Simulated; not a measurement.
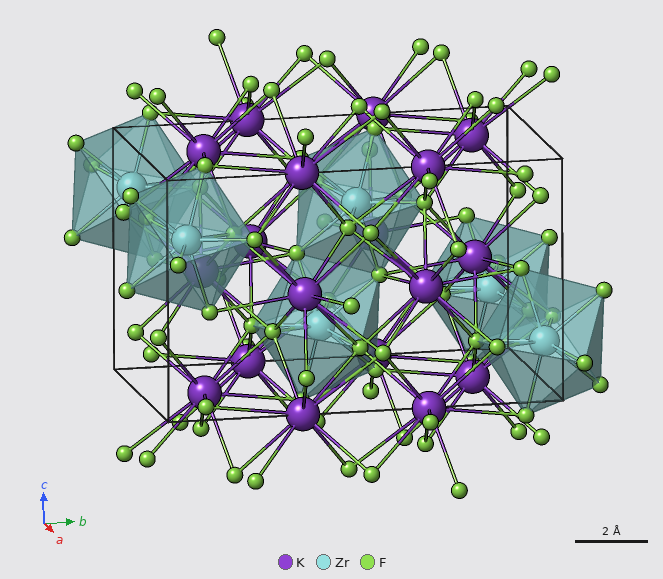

Figure: polyhedral view slightly off an axis. The parallelepiped is the conventional unit cell. Some atoms of the next cells are drawn as well.

K$_{2}$ZrF$_{6}$, space group C2/c (No. 15), a = 6.552 Å, b = 11.375 Å, c = 6.934 Å, α = 90.00°, β = 90.98°, γ = 90.00°. Starting structure: a structure listed in the Materials Project. Earlier steps of the study, as a rule a relaxation of our own, may have changed the cell and positions, so they can lie some per cent off the listed ones. The program was used for an electronic-structure calculation on it.

This one geometry was computed with an electronic-structure code (DFT, plane waves, PAW) at five levels of theory: PBE, HSE06, r2SCAN, PBE with spin-orbit coupling and PBE0. It was relaxed beforehand with r2SCAN.

Q: Which level gives the highest pressure at this volume, and what does that say about its equilibrium volume?

A: Highest: PBE (3.4 GPa) and PBE with spin-orbit coupling (3.4 GPa), which points to the largest equilibrium volume. Lowest, with the smallest volume: HSE06 (0.5 GPa), r2SCAN (0.0 GPa) and PBE0 (0.5 GPa). Levels within 0.5 GPa of each other can't be told apart.

Q: How does the band gap change with the level of theory?

A: PBE with spin-orbit coupling: a gap of 5.83 eV, indirect; PBE: a gap of 5.83 eV, indirect; r2SCAN: a gap of 6.42 eV, indirect; HSE06: a gap of 8.00 eV, indirect; PBE0: a gap of 8.79 eV, indirect.

Q: Collect the results in a table.

A:
| level | cutoff (eV) | k-mesh of the run's cell | gap (eV) | pressure (GPa) |
| --- | --- | --- | --- | --- |
| PBE | 420 | 4×4×4 | 5.83 | 3.4 |
| HSE06 | 420 | 4×4×2 | 8.00 | 0.5 |
| r2SCAN | 500 | 4×4×4 | 6.42 | 0.0 |
| PBE with spin-orbit coupling | 420 | 4×4×4 | 5.83 | 3.4 |
| PBE0 | 420 | 4×4×2 | 8.79 | 0.5 |

Gaps are taken on the k-mesh, the band path or extra points of each run.

Time and hardware: 5 timed runs behind this (inputs of 18 atoms) needed 3.7 to 47 s of wall time each (median 4.4 s), on one NVIDIA H100 GPU, with 4 threads of AMD EPYC 7R13 (Zen 3). Among them: r2SCAN single point, 3.8 s; PBE band structure, 4.4 s; HSE06 single point, 43 s; PBE0 single point, 47 s. The times give a sense of scale, and aren't a controlled comparison. The hosts were shared with other jobs. The program was a development build.
